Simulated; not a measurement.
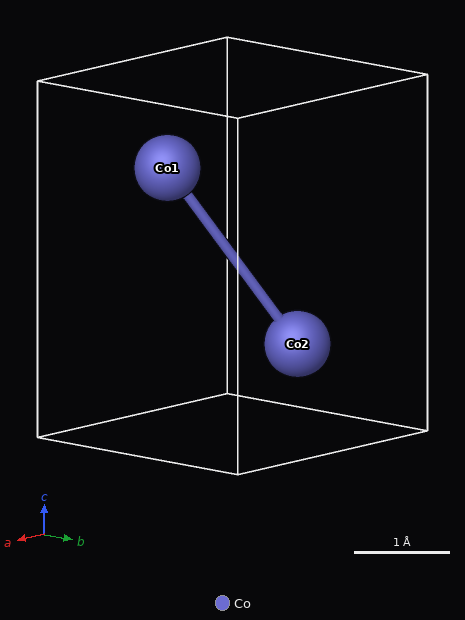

Fig. 1: The input geometry of run A (ball-and-stick view of the cell of the calculation, seen at an oblique angle; atoms are numbered from 1 in the order of the input). An atom can appear more than once, as a periodic image. Near neighbours in the periodic cell (some may lie outside the picture): Co has 12 Co at 2.37 to 2.43 Å.

# Mending a single-point calculation on Co

System: Co (2 atoms in the cell).
Method of run A: DFT, PBE, plane waves, PAW.

The structure derives from a Materials Project entry. Text and figures count atoms from 1; the logs count them from 0 in places.

## Input file, run A
```yaml
crystal:
  lattice:
    - [2.3731199071, 0.0, 0.0]
    - [-1.1865599535, 2.0551821257, 0.0]
    - [0.0, 0.0, 4.02114408]
  atoms:
    - { symbol: Co, position: [0.6666666667, 0.3333333333, 0.75], spin: 2.0 }
    - { symbol: Co, position: [0.3333333333, 0.6666666667, 0.25], spin: 2.0 }
hamiltonian:
  xc: pbe
  pseudopotentials: { kind: paw }
magnetization:
  spin_polarized: true
kpoints:
  mp_grid: { grid: [11, 11, 6] }
scf:
  max_iter: 100
output:
  forces: true
  stress: true
  eigenvalues: true
```

Command:
```bash
dft run input.yaml --threads 2 --pin off --max-ram 5632MiB --backend cpu --events-out ev --progress --plain --runs-dir out
```

Hardware: 2 threads of Arm Neoverse V1, 24 GiB of memory available, shared host.

## Output (run A)
```
Error: YAML parse error: `scf.occupations.method` is required: fixed only where the cell keeps a band gap throughout the run, explicit beside scf.occupations.values (under evaluate: without them), else a smearing such as fermi_dirac (scf.occupations.width is optional; its entry in the input reference gives the default)
```

**What should be changed in this input?**

This input holds a deliberate fault: no occupation method (`scf.occupations`). The program refused the input: “YAML parse error: `scf.occupations.method` is required: fixed only where the cell keeps a band gap throughout the run, explicit beside scf.occupations.values (under evaluate: without them), else a smearing such as fermi_dirac (scf.occupations.width is optional; its entry in the input reference gives the default)”

A run of the same system that converges differs from this input as follows (lines with − go, lines with + come):
```diff
-  max_iter: 100
+  occupations: { method: fermi_dirac, width: 0.05 }
```

## Output, shortened to warnings, some set-up lines, iterations and results (run B)
```
Basis set: ecut = 420 eV, 373 PW (Γ), exchange–correlation on 32×32×54 points (8 copies of the dense FFT grid, shifted against one another)
Symmetry: 24 space group operations
k-points: 64 of 726
Initial density: superposition of atomic densities (chi_scale 0.1, normalization cell)
[...]
SCF iter   1: F=—  HF=-10251.292648 eV  |F-HF|=—  |Δ(HF+E_count)|=         —  Δρ=9.03e-2 (↑9.03e-2 ↓7.80e-2)  dr2=3.00e0  dr2_m=8.21e-2  M=3.241 μB ∫|m|=3.350 μB  β_m=0.30  …
SCF iter   2: F=—  HF=-10250.369850 eV  |F-HF|=—  |Δ(HF+E_count)|=   9.23e-1  Δρ=2.92e-2 (↑1.77e-2 ↓2.92e-2)  dr2=2.18e-1  dr2_m=3.78e-2  M=3.324 μB ∫|m|=3.475 μB  β_m=0.34  …
SCF iter   3: F=—  HF=-10251.074250 eV  |F-HF|=—  |Δ(HF+E_count)|=   7.04e-1  Δρ=1.57e-2 (↑1.57e-2 ↓1.22e-2)  dr2=2.73e-2  dr2_m=1.46e-2  M=3.263 μB ∫|m|=3.446 μB  β_m=0.49  …
SCF iter   4: F=—  HF=-10251.754483 eV  |F-HF|=—  |Δ(HF+E_count)|=   6.80e-1  Δρ=1.68e-2 (↑1.27e-2 ↓1.68e-2)  dr2=7.21e-2  dr2_m=7.68e-3  M=3.147 μB ∫|m|=3.377 μB  β_m=0.68  …
SCF iter   5: F=—  HF=-10252.092859 eV  |F-HF|=—  |Δ(HF+E_count)|=   3.38e-1  Δρ=4.82e-3 (↑4.82e-3 ↓4.65e-3)  dr2=4.45e-5  dr2_m=4.01e-3  M=3.102 μB ∫|m|=3.370 μB  β_m=0.69  …
SCF iter   6: F=—  HF=-10252.108794 eV  |F-HF|=—  |Δ(HF+E_count)|=   1.59e-2  Δρ=6.26e-3 (↑6.26e-3 ↓1.04e-3)  dr2=5.86e-3  dr2_m=1.34e-3  M=3.101 μB ∫|m|=3.372 μB  β_m=0.69  …
SCF iter   7: F=—  HF=-10252.114289 eV  |F-HF|=—  |Δ(HF+E_count)|=   5.50e-3  Δρ=4.30e-4 (↑4.30e-4 ↓2.69e-4)  dr2=3.35e-5  dr2_m=1.18e-5  M=3.099 μB ∫|m|=3.373 μB  β_m=0.83  …
SCF iter   8: F=—  HF=-10252.114554 eV  |F-HF|=—  |Δ(HF+E_count)|=   2.65e-4  Δρ=7.51e-5 (↑7.51e-5 ↓6.76e-5)  dr2=2.22e-7  dr2_m=7.49e-7  M=3.099 μB ∫|m|=3.374 μB  β_m=0.88  …
SCF iter   9: F=—  HF=-10252.114559 eV  |F-HF|=—  |Δ(HF+E_count)|=   5.21e-6  Δρ=4.28e-5 (↑2.48e-5 ↓4.28e-5)  dr2=4.49e-7  dr2_m=2.83e-8  M=3.099 μB ∫|m|=3.375 μB  β_m=0.94  …
SCF iter  10: F=-10252.114559 eV  HF=-10252.114559 eV  |F-HF|=5.37e-8  |Δ(HF+E_count)|=   5.98e-8  Δρ=1.32e-5 (↑1.18e-5 ↓1.32e-5)  dr2=7.12e-8  dr2_m=4.73e-10  M=3.099 μB …
SCF 1 converged in 10 iterations: F = -10252.114559 eV  dr2 = 7.12e-8
SCF converged after 10 iterations
Magnetization: 3.0988 μB (18.5494 up, 15.4506 down)
Absolute magnetization: 3.3769 μB (∫|ρ↑−ρ↓|, with the PAW one-centre terms)
Spin contamination: 0.0434 ħ² per cell (⟨S²⟩ above its minimum at these occupations)
Per-site moments (μB) at R_I (Å): [(1.6142142395593484, 0.9789119616608483), (1.6142142395593484, 0.9789119616608483)]
Free energy (F): -10252.114559 eV
Harris-Foulkes:  -10252.114559 eV  (|F-HF|=5.37e-8)
Internal energy: -10252.103175 eV  (E = F + TS)
E sigma→0 (E₀):  -10252.108867 eV
Entropy (-TS):   -0.011384 eV (-5.692 meV/atom)
Fermi energy:    21.106370 eV
--- Per-component energies (eV) ---
  E_band       = -411.495540
  E_kinetic    = 914.327617
  E_local      = -5376.160804  (includes V_loc(G=0)·N_el)
  E_nonlocal   = 908.432992
  E_hartree    = 2267.438019
  E_xc         = -320.431231
  E_vxc        = -413.681727  (∫ρ·V_xc dr)
  E_paw        = -3031.405605  (= ΣΔE_a)
  E_vpaw       = -979.315432  (= ΣTr[D̂ρ^β])
  E_aug_tail   = 0.000146  (compensation charges beyond the density's cutoff)
  E_ewald      = -5614.304308
  E_smearing   = -0.011384  (= −TS)
  E_closure    = -0.000000  (closes the sum)
  Σ components = -10252.114559   (vs F -10252.114559, Δ=0.00e0)
--- Forces (eV/Å), atoms counted from 1 ---
  atom   1  Co     0.00000000     0.00000000     0.00000000
  atom   2  Co     0.00000000    -0.00000000     0.00000000
  max |Σ_I F_I| component: 1.39e-17 eV/Å
--- Stress (GPa, compression-positive) ---
       35.837843      -0.000000       0.000000
       -0.000000      35.837843       0.000000
        0.000000       0.000000      14.392141
  P = ⅓ Tr σ = 28.6893 GPa (286.893 kbar)
```

## The two runs side by side

| quantity | run A | run B |
| --- | --- | --- |
| outcome | refused | converged |
| free energy per atom (eV) | – | −5126.0573 |
| gap on the mesh (eV) | – | 0.00 |
| net moment of the cell (μB) | – | 3.10 |
| absolute moment of the cell (μB) | – | 3.38 |
| pressure (GPa) | – | 28.69 |
| volume per atom (Å³) | – | 9.81 |
| largest force (eV/Å) | – | 0.000 |
| SCF iterations | – | 10 |
| irreducible k-points | – | 64 |
| plane waves at Γ | – | 373 |
